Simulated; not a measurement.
GdSi₂Pt₂: several calculations on one system

Part 1: Relaxation

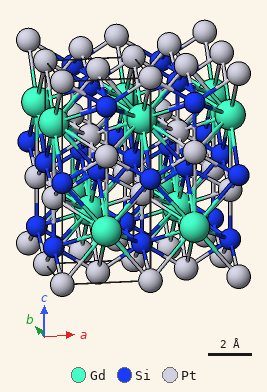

Crystalline GdSi2Pt2 (built on the GdSi2Pt2-type type), before the relaxation. The picture is a ball-and-stick view of the cell of the calculation, repeated 2 × 2 × 1 with one cell outlined, seen slightly off an axis.

Case: volume × 0.960.

Level of theory: DFT PBE+U, scalar-relativistic, plane waves, PAW.

The input:
```yaml
crystal:
  lattice:
    - [4.1763994683, 0.0, 0.0]
    - [0.0, 4.1763994683, 0.0]
    - [0.0, 0.0, 9.718156089]
  atoms:
    - { symbol: Gd, position: [0.0, 0.5, 0.7461562408], spin: 7.83 }
    - { symbol: Gd, position: [0.5, 0.0, 0.2538437592], spin: 7.83 }
    - { symbol: Si, position: [0.0, 0.0, 0.5] }
    - { symbol: Si, position: [0.5, 0.5, 0.5] }
    - { symbol: Si, position: [0.0, 0.5, 0.1332151714] }
    - { symbol: Si, position: [0.5, 0.0, 0.8667848286] }
    - { symbol: Pt, position: [0.0, 0.0, 0.0] }
    - { symbol: Pt, position: [0.5, 0.5, 0.0] }
    - { symbol: Pt, position: [0.0, 0.5, 0.3772940779] }
    - { symbol: Pt, position: [0.5, 0.0, 0.6227059221] }
basis:
  ecutwfc: 420
  ecutrho_ratio: 4
kpoints:
  mp_grid: { grid: [6, 6, 2] }
hamiltonian:
  xc: pbe
  hubbard:
    sites:
      - { species: Gd, l: f, u_eff: 6.0, starting_ns: start.occupation_matrices }
    ns_hold: { iters: 6 }
scf:
  occupations: { method: gaussian, width: 0.05 }
  lower_state_search: "off"
output:
  forces: true
  stress: true
  eigenvalues: true
  populations: true
magnetization:
  spin_polarized: true
relax:
  f_tol: 0.01
  max_steps: 40
  cell: { stress_tol: 0.1, fix: [volume] }
```

Launched with:
```bash
dft run input.yaml --threads 4 --pin off --max-ram 8192MiB --backend cpu --events-out ev --progress --plain --runs-dir out
```

Q: Predict the outcome.

A: The largest moves relative to the cell, 0.010 Å, are those of Si5 and Si6. Si5 goes along +c. Largest moves by element: Si 0.010 Å, Pt 0.006 Å, Gd 0.002 Å. The drawn cell changes at constant volume: a = b 4.176 → 4.167 Å (−0.2 %), c 9.718 → 9.761 Å (+0.4 %). Near-neighbour distances that change, for instance: Gd1–Si5 3.761 → 3.786 Å, Gd1–Pt9 3.585 → 3.608 Å, Gd1–Si6 3.177 → 3.169 Å, Gd1–Si3 3.175 → 3.182 Å. The space group stays P4/nmm (No. 129). The energy falls by 0.2 meV per atom in 3 accepted moves (4 points after the start). Largest force component: 0.1 eV/Å at the start, 0.0021 eV/Å at the end. The pressure goes from 6.75 to 6.59 GPa. The SCF was repeated once at an unchanged geometry on a basis and grid sized afresh for the cell, which shifted the energy by less than 0.05 meV per atom at most.

Part 2: Relaxation

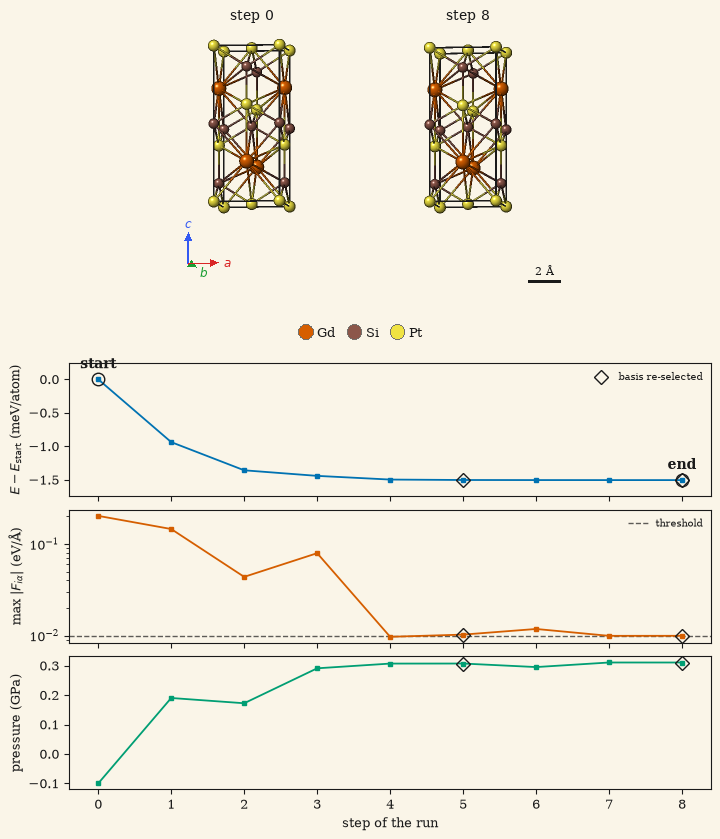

First and last geometry of a relaxation of solid GdSi₂Pt₂ (built on the GdSi2Pt2-type type), with the history of the run. The picture is a ball-and-stick view of the cell of the calculation, seen from a free direction.

Computed with an electronic-structure code, DFT PBE+U, scalar-relativistic, plane waves, PAW.

The input:
```yaml
crystal:
  lattice:
    - [4.2149700941, 0.0, 0.0]
    - [0.0, 4.2149700941, 0.0]
    - [0.0, 0.0, 9.9190048052]
  atoms:
    - { symbol: Gd, position: [0.0, 0.5, 0.7439352857], spin: 7.82 }
    - { symbol: Gd, position: [0.5, 0.0, 0.2560647143], spin: 7.82 }
    - { symbol: Si, position: [0.0, 0.0, 0.5] }
    - { symbol: Si, position: [0.5, 0.5, 0.5] }
    - { symbol: Si, position: [0.0, 0.5, 0.1351762129] }
    - { symbol: Si, position: [0.5, 0.0, 0.8648237871] }
    - { symbol: Pt, position: [0.0, 0.0, 0.0] }
    - { symbol: Pt, position: [0.5, 0.5, 0.0] }
    - { symbol: Pt, position: [0.0, 0.5, 0.377599367] }
    - { symbol: Pt, position: [0.5, 0.0, 0.622400633] }
basis:
  ecutwfc: 420
  ecutrho_ratio: 4
kpoints:
  mp_grid: { grid: [6, 6, 2] }
hamiltonian:
  xc: pbe
  hubbard: { sites: [{ species: Gd, l: f, u_eff: 6.0 }] }
scf:
  occupations: { method: gaussian, width: 0.05 }
  lower_state_search: "off"
output:
  forces: true
  stress: true
  eigenvalues: true
  populations: true
magnetization:
  spin_polarized: true
relax:
  f_tol: 0.01
  max_steps: 40
  cell: { stress_tol: 0.1, fix: [volume] }
checkpoint:
  read: start.run
  write: ck
  compress: false
  write_wavefunctions: false
  write_every: 100000
```

Command:
```bash
dft run input.yaml --threads 4 --pin off --max-ram 8192MiB --backend cpu --events-out ev --progress --plain --runs-dir out
```

### Did the run converge, and what did it change?

It converged. The largest moves relative to the cell, 0.037 Å, are those of Si5 and Si6. Si5 goes along −c. By element the largest moves are Si 0.037 Å, Gd 0.021 Å, Pt 0.001 Å. The drawn cell changes at constant volume: a = b 4.215 → 4.244 Å (+0.7 %), c 9.919 → 9.783 Å (−1.4 %). Among the contacts that change: Gd1–Si5 3.881 → 3.770 Å, Gd1–Pt7 3.300 → 3.267 Å, Gd1–Pt9 3.634 → 3.603 Å, Gd1–Pt10 3.215 → 3.236 Å. The space group stays P4/nmm (No. 129). The energy falls by 1.5 meV per atom in 6 accepted moves (8 points after the start). The largest force component goes from 0.2 to 0.0099 eV/Å. The pressure goes from −0.10 to 0.31 GPa. The SCF was repeated twice at an unchanged geometry on a basis and grid sized afresh for the cell, which shifted the energy by less than 0.05 meV per atom at most. Cost: 98 s on 4 threads of AMD EPYC 7R43 64-Core Processor (Zen 3), on a shared host, peak memory 1.1 GiB.

Part 3: Distortion

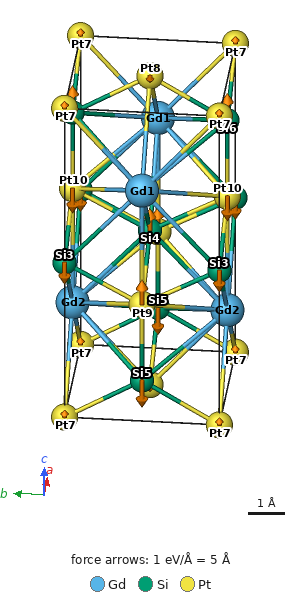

A changed version of a crystal of GdSi2Pt2 (built on the GdSi2Pt2-type type), with the computed forces as orange arrows. Besides, the cell is strained by +2.0 % along b and none across it (volume +2.0 %). The picture is a ball-and-stick view of the cell of the calculation, seen from a free direction.

All numbers below come from DFT PBE+U, scalar-relativistic, plane waves, PAW. (plane-wave cutoff 420 eV; k-point mesh 6 × 6 × 2; occupations gaussian; smearing width 0.05 eV; U Gd 6.0 eV; collinear spin)

How do the forces relate to the distortion?

The atoms keep their fractional coordinates. No relaxation follows. It costs 5.4 meV per atom. The pressure goes from 0.0 to −2.9 GPa. The principal stresses (compression positive) are −1.7 GPa along a, −2.2 GPa along c, −4.8 GPa along b. The largest forces, 0.17 eV/Å, act on Si5 and Si6; on Si5 it points along −c. The absolute magnetisation per cell goes from 14.69 to 14.64 μB (net moment 14.62 and 14.54 μB). Among the bonded contacts that change: Pt–Si 2.438 → 2.438 to 2.475 Å, Pt–Si 2.483 → 2.483 to 2.519 Å, Gd–Si 3.211 → 3.211 to 3.239 Å, Gd–Si 3.234 → 3.262 Å. The space group (tolerance 0.01 Å) goes from P4/nmm (No. 129) to Pmmn (No. 59).
